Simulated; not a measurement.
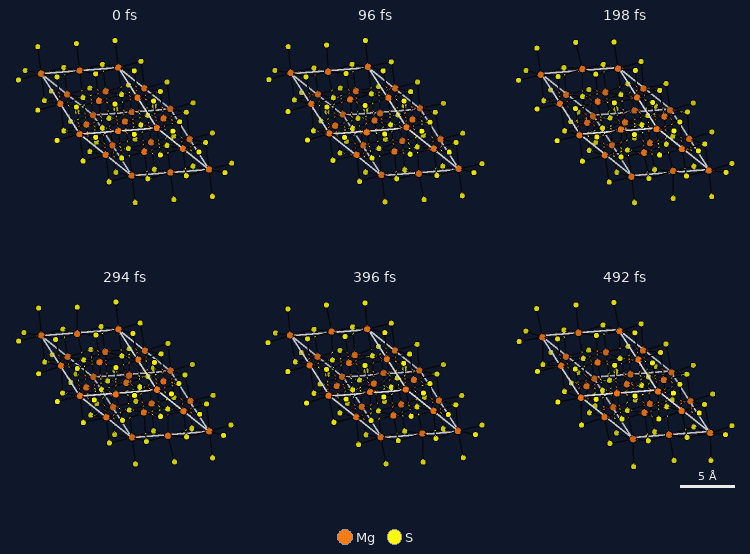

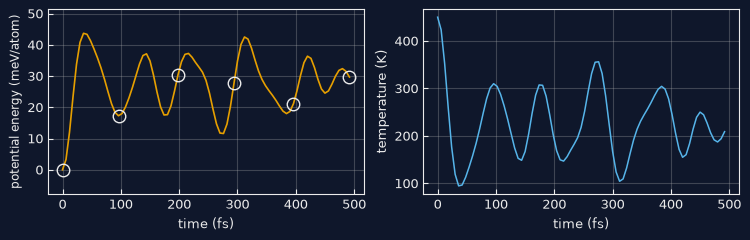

Molecular dynamics of a 16-atom cell of MgS (set up in Fm-3m), 492 fs long. Frames and the history of the run. The picture is a ball-and-stick view of the reduced simulation cell, seen from a free direction. Bonds to atoms that aren't drawn are left out. Lengths and directions refer to the drawn axes.

Level of theory: DFT PBE, scalar-relativistic, plane waves, PAW. Set-up: plane-wave cutoff 420 eV; k-point mesh 2 × 2 × 2; Fermi-Dirac smearing 0.0388 eV; volume 1.01 times that of the reference cell; constant energy (NVE); velocities drawn for 450 K; time step 6 fs.

What do the frames and curves show?

In the second half of the run the atoms are, in the root-mean-square, this far from where they began (common drift taken out): Mg 0.14 Å, S 0.12 Å. That is small against the typical shortest distance between atoms in the first frame, about 2.6 Å: the atoms vibrate about their sites and the arrangement holds. The mean temperature in the second half is 229 K (standard deviation 63 K). The first frame carries almost no forces, so kinetic energy first flows into potential energy: the temperature drops from 450 to 95 K within 36 fs, and without a thermostat its mean stays below the start. The potential energy in the second half lies on average 27.2 meV per atom above the first frame. The mean pressure there is 1.1 GPa. The time step of 6 fs is long for the fastest vibrations here (lightest element magnesium).

Cost: 96 s on 4 threads of Intel(R) Xeon(R) 6975P-C (Granite Rapids), with other jobs on the host, peak memory 0.76 GiB.
